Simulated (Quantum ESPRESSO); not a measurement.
# Geometry relaxation, with input and output: Ru (part 2 of 2)

Continued. System: Ru (2 atoms in the cell). Method: Kohn-Sham DFT of a periodic cell, PBEsol, GBRV 1.5 PBEsol, no spin polarisation (Quantum ESPRESSO 7.5); cutoff 612.26 eV, 11×11×6 k-mesh, fermi-dirac of 0.05 eV. The structure derives from an entry of the Crystallography Open Database.

Geometry of the input (Å; fractional positions):
```
2.6787  0.0000  0.0000
-1.3394  2.3199  0.0000
0.0000  0.0000  4.2819
Ru 0.6667  0.3333  0.7500
Ru 0.3333  0.6667  0.2500
```

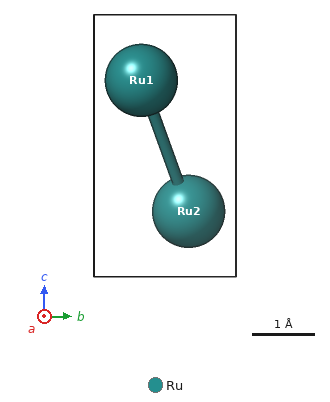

*The starting structure (ball-and-stick view of the cell of the calculation, along the a axis; atoms are numbered from 1 in the order of the input). An atom can appear more than once, as a periodic image.*

What the program printed, continued
```
          k = 0.0000 0.4199 0.1043 (   918 PWs)   bands (ev):

   -48.7620 -48.6664 -19.2308 -19.0243 -18.9022 -18.6409 -18.4470 -18.4041
    18.0735  18.4321  19.6908  20.5042  21.5970  22.1056  23.2565  24.8994
    24.9400  25.3367  25.9546  31.3603  35.4972  36.5019  39.4045  39.5393

          k = 0.0000 0.4199 0.2085 (   910 PWs)   bands (ev):

   -48.7419 -48.6867 -19.2762 -19.1370 -18.7175 -18.5915 -18.4688 -18.4548
    17.9651  18.6008  19.5526  20.1409  22.1931  22.4862  24.1077  24.1341
    25.0948  25.3077  25.6695  28.8677  36.1922  37.9023  39.5044  41.1888

          k = 0.0000 0.4199-0.3128 (   910 PWs)   bands (ev):

   -48.7143 -48.7143 -19.2385 -19.2385 -18.5600 -18.5600 -18.5235 -18.5235
    18.2482  18.2482  19.7485  19.7485  23.0893  23.0893  23.4649  23.4649
    25.3674  25.3674  26.7522  26.7522  37.2499  37.2499  40.7599  40.7599

          k = 0.0000 0.5249 0.0000 (   908 PWs)   bands (ev):

   -48.7339 -48.6576 -19.2627 -19.0654 -18.9552 -18.6952 -18.5326 -18.4075
    17.8878  18.5619  18.6622  21.1889  22.0205  22.2437  22.5381  25.6518
    26.0515  26.1595  27.7023  31.2597  35.2380  35.9293  37.5286  38.4619

          k = 0.0000 0.5249 0.1043 (   908 PWs)   bands (ev):

   -48.7287 -48.6628 -19.3169 -19.1292 -18.8558 -18.6763 -18.5098 -18.4272
    17.9101  18.0500  19.5002  20.5479  21.4237  22.5310  23.9173  25.4717
    25.7837  26.1198  27.2909  30.6238  34.9035  36.1155  38.2519  38.7722

          k = 0.0000 0.5249 0.2085 (   907 PWs)   bands (ev):

   -48.7148 -48.6767 -19.3672 -19.2503 -18.6884 -18.6244 -18.4975 -18.4806
    17.7171  18.2699  19.4642  19.8822  22.1037  23.0797  24.3923  25.7228
    25.8178  26.0372  26.1331  29.1708  34.9090  35.8093  39.6851  40.0318

          k = 0.0000 0.5249-0.3128 (   918 PWs)   bands (ev):

   -48.6958 -48.6958 -19.3439 -19.3439 -18.5557 -18.5557 -18.5529 -18.5529
    17.9801  17.9801  19.5161  19.5161  23.1489  23.1489  24.5139  24.5139
    25.9259  25.9259  27.4967  27.4967  35.2946  35.2946  40.7845  40.7845

          k = 0.0909 0.1575 0.0000 (   913 PWs)   bands (ev):

   -48.8828 -48.6903 -19.3641 -18.6215 -18.5450 -18.4340 -18.3125 -18.2863
    16.9131  18.4610  20.5666  21.7208  21.8588  22.1546  22.3330  22.3720
    23.0045  23.1942  25.6866  29.2682  34.4218  40.2811  42.3022  42.6770

          k = 0.0909 0.1575 0.1043 (   918 PWs)   bands (ev):

   -48.8701 -48.7033 -19.3040 -18.6012 -18.5540 -18.4700 -18.3262 -18.3132
    17.1759  18.5925  20.6256  21.1694  21.5892  21.9688  22.4087  22.6373
    23.2323  23.3704  25.6244  28.2489  35.8255  39.8915  42.1149  42.6653

          k = 0.0909 0.1575 0.2085 (   924 PWs)   bands (ev):

   -48.8352 -48.7389 -19.1388 -18.6858 -18.5457 -18.4698 -18.3759 -18.3631
    17.8831  18.8885  20.4564  20.7494  21.0178  21.8445  22.1870  22.3315
    23.9409  24.1554  25.3288  26.6788  38.3097  39.5632  41.2892  42.8926

          k = 0.0909 0.1575-0.3128 (   920 PWs)   bands (ev):

   -48.7872 -48.7872 -18.9113 -18.9113 -18.4734 -18.4734 -18.4073 -18.4073
    18.7190  18.7190  20.2568  20.2568  21.4606  21.4606  22.0253  22.0253
    24.6948  24.6948  25.3431  25.3431  39.5280  39.5280  42.2806  42.2806

          k = 0.0909 0.2624 0.0000 (   915 PWs)   bands (ev):

   -48.8392 -48.6750 -19.2579 -18.8099 -18.7083 -18.5397 -18.3593 -18.3398
    17.8704  18.8999  20.1697  20.4677  21.6794  21.6845  22.8290  22.9652
    23.3507  24.0578  25.8413  31.4667  34.2560  39.3528  40.8343  41.4146

          k = 0.0909 0.2624 0.1043 (   922 PWs)   bands (ev):

   -48.8283 -48.6861 -19.2288 -18.7802 -18.7293 -18.5517 -18.3779 -18.3492
    18.0134  19.0546  20.1413  20.4078  21.3440  21.9421  22.4512  23.1378
    23.7415  23.9758  25.7483  29.8954  35.9308  39.5206  40.8909  41.5489

          k = 0.0909 0.2624 0.2085 (   922 PWs)   bands (ev):

   -48.7985 -48.7164 -19.1424 -18.8603 -18.6588 -18.5397 -18.4242 -18.3962
    18.4095  19.4920  19.6763  20.5893  20.9352  21.9087  22.2215  23.0818
    24.2485  24.5078  25.4267  27.7489  38.2266  39.9891  41.1838  41.6452

          k = 0.0909 0.2624-0.3128 (   922 PWs)   bands (ev):

   -48.7576 -48.7576 -19.0091 -19.0091 -18.5487 -18.5487 -18.4540 -18.4540
    18.9927  18.9927  20.1432  20.1432  21.2878  21.2878  22.6291  22.6291
    24.8469  24.8469  25.9133  25.9133  39.8831  39.8831  41.5132  41.5132

          k = 0.0909 0.3674 0.0000 (   915 PWs)   bands (ev):

   -48.7880 -48.6618 -19.1217 -19.0290 -18.8815 -18.6404 -18.4183 -18.4062
    18.5213  18.7950  19.4129  20.6418  21.3415  21.9255  22.4137  23.9465
    24.5591  25.4775  25.9628  33.7098  34.1533  36.3884  38.9158  39.9894

          k = 0.0909 0.3674 0.1043 (   912 PWs)   bands (ev):

   -48.7796 -48.6703 -19.1861 -18.9665 -18.8692 -18.6366 -18.4383 -18.3996
    18.3746  18.8784  19.7105  20.3846  21.4062  21.9770  22.5876  23.9183
    24.7736  25.0580  26.0231  31.2535  36.1427  37.0547  39.3677  40.1890

          k = 0.0909 0.3674 0.2085 (   915 PWs)   bands (ev):

   -48.7566 -48.6935 -19.2101 -19.0547 -18.7204 -18.6017 -18.4866 -18.4213
    18.3144  19.0768  19.5266  20.5106  21.5089  22.1676  22.7339  23.7573
    24.8114  25.2930  25.9152  28.7454  37.2340  39.0093  39.6691  40.8224

          k = 0.0909 0.3674-0.3128 (   912 PWs)   bands (ev):

   -48.7251 -48.7251 -19.1585 -19.1585 -18.5992 -18.5992 -18.4893 -18.4893
    18.6012  18.6012  20.0488  20.0488  22.0848  22.0848  22.9756  22.9756
    25.4489  25.4489  26.6422  26.6422  38.5199  38.5199  40.8476  40.8476

          k = 0.0909 0.4724 0.0000 (   910 PWs)   bands (ev):

   -48.7432 -48.6572 -19.1975 -19.0133 -18.9867 -18.7112 -18.5089 -18.4417
    18.2332  18.7382  18.8730  21.1603  21.5812  22.0717  22.4012  25.1518
    25.5345  26.0286  27.1964  32.7473  35.1277  35.6522  37.1941  39.0450

          k = 0.0909 0.4724 0.1043 (   914 PWs)   bands (ev):

   -48.7374 -48.6630 -19.2598 -19.0817 -18.8747 -18.6917 -18.5045 -18.4439
    18.1459  18.4233  19.6552  20.4226  21.3448  22.4457  23.1161  24.9901
    25.5445  25.7031  27.1600  31.5782  34.8745  36.7821  37.8025  39.1833

          k = 0.0909 0.4724 0.2085 (   910 PWs)   bands (ev):

   -48.7217 -48.6787 -19.3117 -19.1967 -18.7338 -18.6209 -18.5406 -18.4467
    17.9834  18.6419  19.4880  20.1807  21.6313  22.9162  23.8278  24.1871
    25.2530  26.0790  27.0387  29.5428  35.3688  37.0111  39.3190  39.8549

          k = 0.0909 0.4724-0.3128 (   920 PWs)   bands (ev):

   -48.7002 -48.7002 -19.2881 -19.2881 -18.6354 -18.6354 -18.5002 -18.5002
    18.2578  18.2578  19.7448  19.7448  22.6674  22.6674  23.7212  23.7212
    25.8114  25.8114  27.8196  27.8196  36.2256  36.2256  40.7326  40.7326

          k = 0.0909 0.5774 0.0000 (   914 PWs)   bands (ev):

   -48.7233 -48.6586 -19.2600 -19.0624 -18.9190 -18.7366 -18.5601 -18.4550
    18.0895  18.5071  18.8553  21.1100  21.9360  22.0410  22.6098  25.7976
    25.8673  26.0480  28.7076  30.7558  35.5986  36.4586  36.5714  38.6521

          k = 0.0909 0.5774 0.1043 (   914 PWs)   bands (ev):

   -48.7190 -48.6629 -19.3082 -19.1266 -18.8472 -18.7022 -18.5447 -18.4604
    18.0287  18.2287  19.5895  20.5158  21.1798  22.7080  23.4536  25.4232
    25.8344  25.9825  28.3924  30.4854  35.3872  35.9928  37.1753  39.0323

          k = 0.0909 0.5774 0.2085 (   903 PWs)   bands (ev):

   -48.7071 -48.6747 -19.3577 -19.2478 -18.7407 -18.6021 -18.5740 -18.4593
    17.8495  18.4797  19.4743  20.0488  21.5501  23.3604  23.9867  24.5920
    25.7570  26.1394  27.9130  29.6992  35.0890  35.3285  38.8720  39.9448

          k = 0.0909 0.5774-0.3128 (   904 PWs)   bands (ev):

   -48.6909 -48.6909 -19.3382 -19.3382 -18.6498 -18.6498 -18.5009 -18.5009
    18.1339  18.1339  19.6215  19.6215  22.6805  22.6805  24.3773  24.3773
    25.7731  25.7731  28.6030  28.6030  35.0427  35.0427  40.5131  40.5131

          k = 0.1818 0.3149 0.0000 (   917 PWs)   bands (ev):

   -48.7946 -48.6631 -19.1406 -18.9216 -18.9148 -18.6110 -18.4465 -18.4065
    18.8149  19.3315  19.6207  19.7016  21.1962  21.8297  22.5880  23.3520
    24.5568  25.5185  25.8359  33.5060  34.3038  37.6400  37.8918  40.6344

          k = 0.1818 0.3149 0.1043 (   920 PWs)   bands (ev):

   -48.7859 -48.6720 -19.1693 -18.9376 -18.8383 -18.6387 -18.4622 -18.3943
    18.7977  19.2236  19.7435  19.8705  21.3780  21.8061  22.2764  23.4679
    24.8337  24.9901  26.0618  31.2416  36.3405  38.2227  38.2292  40.6680

          k = 0.1818 0.3149 0.2085 (   914 PWs)   bands (ev):

   -48.7620 -48.6962 -19.1741 -19.0170 -18.6932 -18.6484 -18.4967 -18.4103
    18.7853  19.0798  20.0832  20.2863  21.2966  21.5116  22.1280  23.5939
    24.8205  25.3034  26.1062  28.7607  38.1417  39.0145  39.8984  40.6204

          k = 0.1818 0.3149-0.3128 (   912 PWs)   bands (ev):

   -48.7291 -48.7291 -19.1156 -19.1156 -18.6261 -18.6261 -18.4779 -18.4779
    18.8969  18.8969  20.5874  20.5874  20.9652  20.9652  22.7884  22.7884
    25.6056  25.6056  26.6636  26.6636  39.4838  39.4838  40.7551  40.7551

          k = 0.1818 0.4199 0.0000 (   919 PWs)   bands (ev):

   -48.7486 -48.6571 -19.0927 -19.0049 -18.9900 -18.7219 -18.5234 -18.4955
    18.9297  19.0310  19.2891  20.4047  21.0045  22.1711  22.2677  24.0994
    25.5433  25.8238  27.2448  34.2419  35.2037  35.6236  36.0850  39.9118

          k = 0.1818 0.4199 0.1043 (   914 PWs)   bands (ev):

   -48.7425 -48.6632 -19.1695 -19.0657 -18.8492 -18.7398 -18.5463 -18.4552
    18.6799  19.1954  19.5246  20.1362  21.3647  22.0264  22.3267  24.1177
    25.2448  25.7780  27.4335  32.3509  35.3747  36.5520  37.5597  39.8556

          k = 0.1818 0.4199 0.2085 (   909 PWs)   bands (ev):

   -48.7257 -48.6800 -19.2309 -19.1429 -18.7700 -18.6862 -18.5589 -18.4314
    18.5544  19.1260  19.6351  20.7234  21.0673  21.9487  22.5251  23.7689
    25.0303  26.1391  27.6580  30.0000  36.3249  37.7460  38.7399  40.0750

          k = 0.1818 0.4199-0.3128 (   916 PWs)   bands (ev):

   -48.7029 -48.7029 -19.2163 -19.2163 -18.7141 -18.7141 -18.4783 -18.4783
    18.7165  18.7165  20.2786  20.2786  21.6371  21.6371  22.8356  22.8356
    25.9599  25.9599  28.2710  28.2710  37.5544  37.5544  39.4705  39.4705

          k = 0.1818 0.5249 0.0000 (   917 PWs)   bands (ev):

   -48.7149 -48.6598 -19.1932 -19.0112 -18.8892 -18.8147 -18.5833 -18.5654
    18.5519  18.7635  19.3315  21.0197  21.1957  21.8076  22.6689  25.0573
    25.8136  25.8142  29.0098  31.8010  34.8627  36.1089  37.3139  39.4338

          k = 0.1818 0.5249 0.1043 (   911 PWs)   bands (ev):

   -48.7111 -48.6634 -19.2334 -19.0824 -18.8845 -18.7297 -18.6142 -18.5087
    18.3804  18.9127  19.7333  20.3440  21.0628  22.3538  22.7908  24.9835
    25.2546  25.9795  29.1246  31.6021  35.3555  35.5407  37.2421  39.5964

          k = 0.1818 0.5249 0.2085 (   916 PWs)   bands (ev):

   -48.7010 -48.6735 -19.2850 -19.1966 -18.8462 -18.6929 -18.5691 -18.4550
    18.3224  19.1828  19.4998  20.6357  20.7107  22.5944  23.1887  23.9971
    25.2569  26.1131  29.3932  30.8869  35.0703  36.3952  37.0162  39.7547

          k = 0.1818 0.5249-0.3128 (   908 PWs)   bands (ev):

   -48.6872 -48.6872 -19.2759 -19.2759 -18.7713 -18.7713 -18.4732 -18.4732
    18.6215  18.6215  20.0108  20.0108  21.8226  21.8226  23.4802  23.4802
    25.7582  25.7582  29.9941  29.9941  35.5495  35.5495  38.6719  38.6719

          k = 0.2727 0.4724 0.0000 (   913 PWs)   bands (ev):

   -48.7115 -48.6603 -19.1256 -19.0107 -18.8773 -18.8274 -18.6486 -18.5926
    18.5909  19.4139  19.6566  20.4215  20.9690  21.7546  22.7194  24.5239
    25.6980  25.8194  29.0984  32.9140  33.6253  36.3843  37.6590  39.9413

          k = 0.2727 0.4724 0.1043 (   917 PWs)   bands (ev):

   -48.7081 -48.6638 -19.1325 -19.1162 -18.8837 -18.7681 -18.6509 -18.5266
    18.6713  19.4361  19.8266  19.9616  21.5074  21.5146  22.6669  24.5624
    25.1025  25.9800  29.3488  32.7415  34.1623  35.4303  38.5830  39.8234

          k = 0.2727 0.4724 0.2085 (   911 PWs)   bands (ev):

   -48.6987 -48.6731 -19.2100 -19.1796 -18.9005 -18.7669 -18.5559 -18.4569
    18.8198  19.2045  19.9583  20.2939  21.0847  21.8000  22.6232  23.7451
    25.1390  26.1156  29.8295  31.7381  35.4220  35.5754  38.0307  38.3368

          k = 0.2727 0.4724-0.3128 (   914 PWs)   bands (ev):

   -48.6859 -48.6859 -19.2273 -19.2273 -18.8407 -18.8407 -18.4648 -18.4648
    18.9644  18.9644  20.3007  20.3007  21.3811  21.3811  22.8784  22.8784
    25.7940  25.7940  30.5765  30.5765  36.6348  36.6348  37.0215  37.0215

          k = 0.2727 0.5774 0.0000 (   916 PWs)   bands (ev):

   -48.6906 -48.6687 -19.1394 -18.9496 -18.9256 -18.7902 -18.7039 -18.6683
    18.4681  19.5145  19.7221  20.5771  21.0979  21.4564  22.9634  25.0531
    25.4839  25.6501  30.6369  31.3989  32.7717  37.7613  39.0083  40.0568

          k = 0.2727 0.5774 0.1043 (   916 PWs)   bands (ev):

   -48.6891 -48.6701 -19.1478 -19.0352 -18.9997 -18.7408 -18.6697 -18.5791
    18.6195  19.5759  19.6713  20.2920  21.1807  21.5717  22.9277  24.9810
    25.1217  25.5969  31.0314  31.5320  33.3047  37.0375  37.5162  39.2858

          k = 0.2727 0.5774 0.2085 (   909 PWs)   bands (ev):

   -48.6850 -48.6740 -19.2014 -19.1560 -18.9839 -18.8110 -18.5296 -18.4811
    18.9002  19.5087  19.8115  20.0331  21.2426  21.6324  22.9052  23.7851
    25.3135  25.6887  31.7264  31.8932  34.6038  35.9393  36.1099  37.8756

          k = 0.2727 0.5774-0.3128 (   910 PWs)   bands (ev):

   -48.6795 -48.6795 -19.2180 -19.2180 -18.9018 -18.9018 -18.4594 -18.4594
    19.1582  19.1582  20.0870  20.0870  21.3881  21.3881  23.0623  23.0623
    25.5581  25.5581  32.1417  32.1417  35.2878  35.2878  36.4290  36.4290

     the Fermi energy is    24.1306 ev

!    total energy              =    -388.49356322 Ry
     estimated scf accuracy    <          7.9E-11 Ry
     smearing contrib. (-TS)   =      -0.00118390 Ry
     internal energy E=F+TS    =    -388.49237933 Ry

     The total energy is F=E-TS. E is the sum of the following terms:
     one-electron contribution =     -61.88496209 Ry
     hartree contribution      =      55.19237256 Ry
     xc contribution           =     -51.58550627 Ry
     ewald contribution        =    -330.21428353 Ry

     convergence has been achieved in   8 iterations

     negative rho (up, down):  1.433E-01 0.000E+00

     Forces acting on atoms (cartesian axes, Ry/au):

     atom    1 type  1   force =     0.00000000   -0.00000000    0.00000000
     atom    2 type  1   force =     0.00000000    0.00000000    0.00000000

     Total force =     0.000000     Total SCF correction =     0.000000

     Computing stress (Cartesian axis) and pressure

     negative rho (up, down):  1.433E-01 0.000E+00
          total   stress  (Ry/bohr**3)                   (kbar)     P=       -1.77
   0.00009770  -0.00000000   0.00000000           14.37       -0.00        0.00
  -0.00000000   0.00009770   0.00000000           -0.00       14.37        0.00
   0.00000000   0.00000000  -0.00023145            0.00        0.00      -34.05

     BFGS Geometry Optimization
     Energy error            =      1.4E-54 Ry
     Gradient error          =      8.3E-28 Ry/Bohr

     bfgs converged in   1 scf cycles and   0 bfgs steps
     (criteria: energy <  1.0E-05 Ry, force <  4.0E-04 Ry/Bohr)

     End of BFGS Geometry Optimization

     Final energy             =    -388.4935632243 Ry
Begin final coordinates

ATOMIC_POSITIONS (alat)
Ru               0.5000000000        0.2886751346        1.1988556569
Ru               0.0000000000        0.5773502692        0.3996185523
End final coordinates

=------------------------------------------------------------------------------=
   JOB DONE.
=------------------------------------------------------------------------------=
```

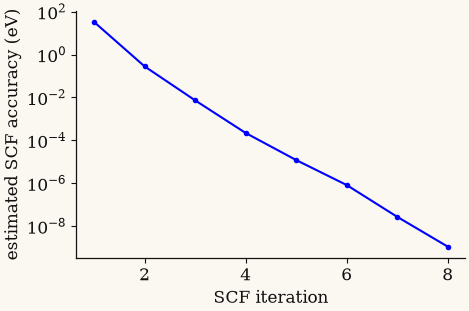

*Convergence of the self-consistent field: estimated SCF accuracy against the iteration.*

The field takes 8 iterations in all.

Summary

- outcome: converged
- space group (tolerance 0.01 Å): P6₃/mmc (194)
- electrons treated: 32
- free energy: −5285.7242 eV
- Fermi energy: 24.131 eV
- gap on the k-point mesh: none (metallic)
- pressure: −0.18 GPa
- final volume: 26.61 Å³
- largest force (length of the vector): under 0.001 eV/Å
- wall time: 12 s (CPU time 24 s)
- peak memory: 0.18 GiB

Notes on the run: negative rho.

Hardware: 2 MPI ranks of Arm Neoverse V1. The host was shared with other jobs.
